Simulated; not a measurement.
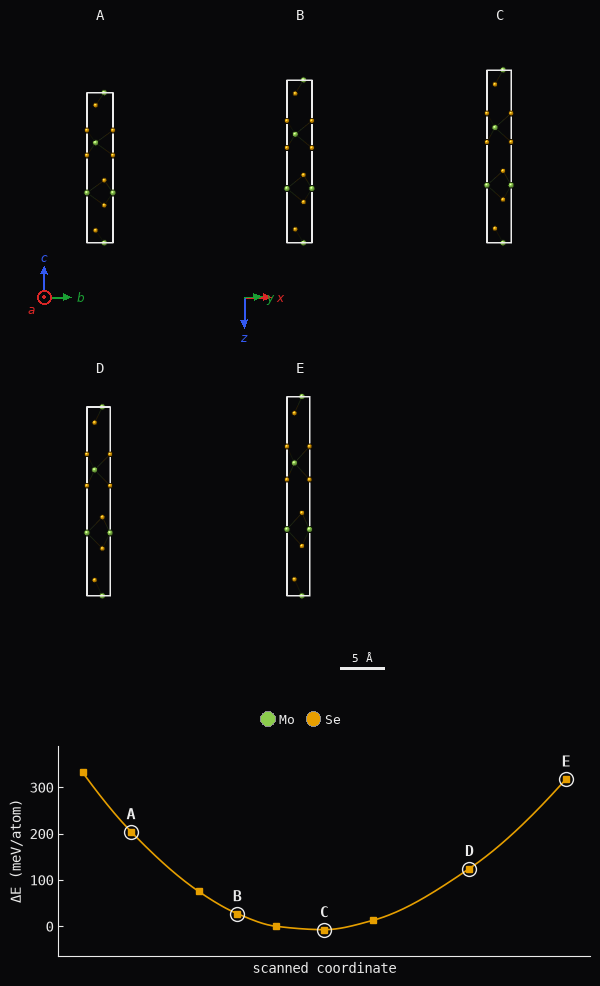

Frames of a one-coordinate scan of solid MoSe2 (R3m). x, y and z are the Cartesian axes of the input. Style: ball-and-stick. Shown: the conventional cell (3 times the calculation's cell), along the a axis. Lengths and directions refer to the drawn axes.

Computed with DFT PBE+D3(BJ), scalar-relativistic, plane waves, PAW. (plane-wave cutoff 420 eV; k-point mesh 12 × 12 × 12; occupations gaussian; smearing width 0.05 eV; no spin polarisation). Energies (free energies at the smearing named) are counted from the cell as listed in its source, which wasn't relaxed.

> Which coordinate changes from frame to frame?

The ratio of the cell's length along z to its lengths across, counted as 1 for the reference, is changed at fixed volume (a c/a path), with the atoms kept at their fractional coordinates. In the frames the relative ratio is 0.85 (A), 0.96 (B), 1.05 (C), 1.20 (D), 1.30 (E). The lowest computed point lies at the relative ratio 1.05 (−7 meV/atom). At the ends of the scan the energy is 332 meV/atom (0.80) and 318 meV/atom (1.30). The unrelaxed reference is under a pressure of 3.9 GPa. The distortion keeps the space group R3m. At the relative ratio 1.30 the cell of the drawing goes a 3.292 → 3.016 Å, b 3.292 → 3.016 Å, c 19.392 → 23.099 Å. The band gap on the mesh, 0.87 eV in the reference, closes at 0.80, 0.85, 0.92, 1.30.

Cost: 9 of the runs behind this (PBE+D3(BJ) single point; inputs of 3 atoms) took 3.6 to 6.3 s of wall time each (median 3.9 s), on 4 threads of Intel Xeon 6975P-C (Granite Rapids). Launch command: `dft run input.yaml --threads 4 --pin off --max-ram 9216MiB --backend cpu --events-out ev --progress --plain --runs-dir out`. The hosts were shared, so the times are rough. The program was a development build.
